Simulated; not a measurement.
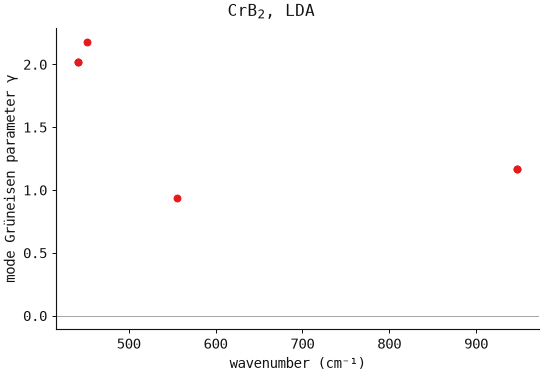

Plotted: mode Grüneisen parameters against frequency for CrB₂, space group P6/mmm (No. 191).

Starting cell:
```
CELL_PARAMETERS angstrom
2.94611 0.00000 0.00000
-1.47306 2.55141 0.00000
0.00000 0.00000 2.86304
ATOMIC_POSITIONS crystal
Cr 0.00000 0.00000 0.00000
B 0.33333 0.66667 0.50000
B 0.66667 0.33333 0.50000
```

How it was computed, with an electronic-structure code: mode Grüneisen parameters, minus d ln(frequency) over d ln(volume), from cells at 0.98 and 1.02 times the rest volume with shape and atoms relaxed, modes matched by rank; plane waves with PAW datasets, Γ-centred k mesh. Level: LDA, no spin polarisation.

- wave cutoff: 420 eV
- k mesh: 18×18×14
- occupations: Fermi–Dirac
- smearing width: 0.15 eV
- phonon method: linear response
- q mesh: 1×1×1

### What range do the mode Grüneisen parameters cover, and does any mode soften under pressure?

They run from 0.94 to 2.18; none is negative, so every mode shown stiffens under compression.

Keep in mind: metal sensitive to the k mesh; no spin polarisation, a magnetic state may lie lower.

The computed values:

```tsv
at	frequency (cm⁻¹)	γ
(0 0 0)	441.3	2.02
(0 0 0)	441.3	2.02
(0 0 0)	452.1	2.18
(0 0 0)	556.0	0.94
(0 0 0)	947.6	1.17
(0 0 0)	947.6	1.17
```

Wall times: LDA fixed-volume relaxation (2 runs, 3 atoms), 17 to 27 s each; LDA cell relaxation (3 atoms), 69 s; LDA phonon run (3 runs), 68 s to 2.5 min each. They ran on one thread of Arm Neoverse N1 or Arm Neoverse V2. This isn't a like-for-like benchmark. The hosts were shared with other jobs. The program was a development build.
